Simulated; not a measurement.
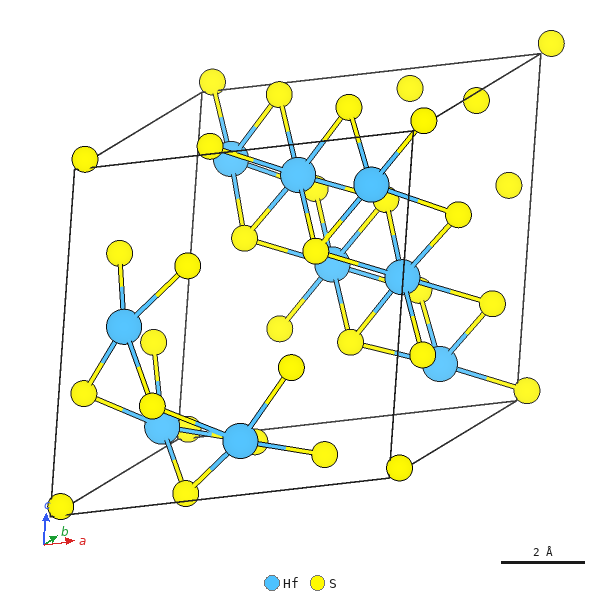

Structure drawing (ball-and-stick), viewed slightly off an axis. Lines trace the edges of the supercell. The host is HfS₂, in a cell of 27 sites, and the cell carries a charge of +1.

**Name the defect and give its surroundings.**

A sulfur vacancy. Around the empty site lie three Hf at about 2.8 Å.

The calculation used DFT PBE+D3(BJ), scalar-relativistic, plane waves, PAW, with 420 eV cutoff, k-point mesh 2×2×2, Gaussian smearing of 0.01 eV, collinear spins.

**Does the calculation give a net moment?**

Yes, a net moment of 1.0 μB per cell in this solution.

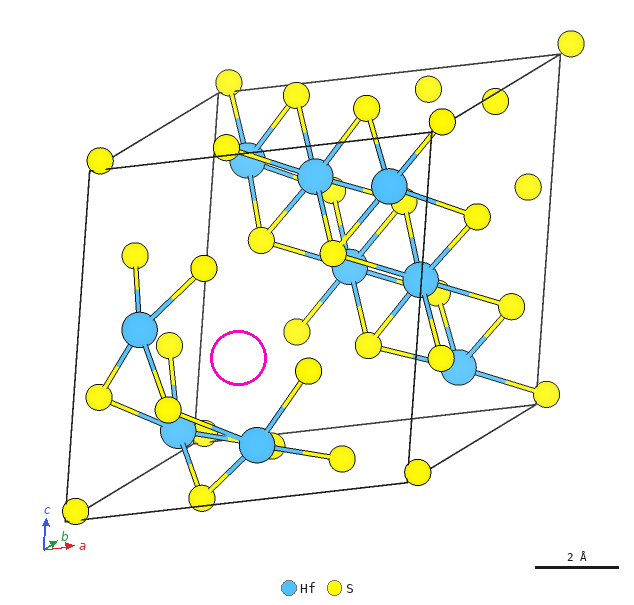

The same cell with a ring at the defect's site.

The atoms were relaxed in the host's cell with the program, DFT PBE+D3(BJ), scalar-relativistic, plane waves, PAW.

Cost: the PBE+D3(BJ) relaxation behind this (26 atoms in its input) needed 2.9 min on 4 threads of AMD EPYC 7R43 (Zen 3), with a peak memory of 2.7 GiB. The machine was shared with other jobs. The program was a development build.
